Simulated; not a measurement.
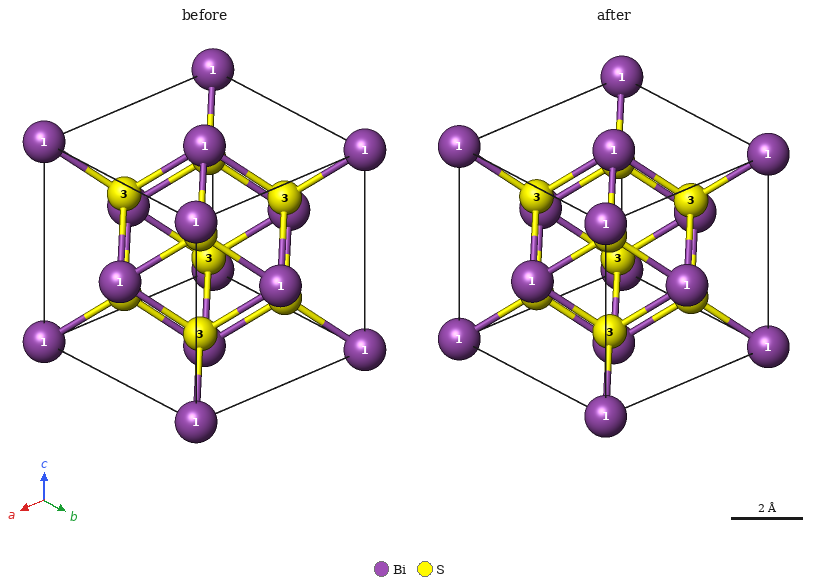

Left: a symmetric starting cell of BiS2 (made from another compound by putting S in place of O). Right: the same structure after one change, at the same scale. A ball-and-stick model of the conventional cell (4 times the calculation's cell), seen from a free direction. Lengths and directions refer to the drawn axes.

The calculation used an electronic-structure code, DFT PBEsol, scalar-relativistic, plane waves, PAW. (plane-wave cutoff 420 eV; k-point mesh 12 × 12 × 12; occupations gaussian; smearing width 0.1 eV; no spin polarisation)

Q: What distinguishes the right structure from the left one?

A: All lengths are scaled by −3.7 % (volume −10.6 %), the atoms keeping their fractional coordinates. No relaxation follows. The starting cell wasn't computed here and needn't be at equilibrium, so the pressure needn't be due to the change alone.

Q: What does the change do?

A: The pressure is 21.4 GPa (not all of it need come from the change, since the unchanged cell can be under pressure at this level too). All forces vanish by symmetry. Some distances before and after: Bi–S 2.785 → 2.683 Å. The space group stays Fm-3m (No. 225).

Run time: the PBEsol single point behind this (3 atoms in its input) took 12 s of wall time on one thread (processor not recorded). The command was `dft run input.yaml --threads 1 --pin off --max-ram 1331MiB --backend cpu --events-out ev --progress --plain --runs-dir out`. The program was a development build.
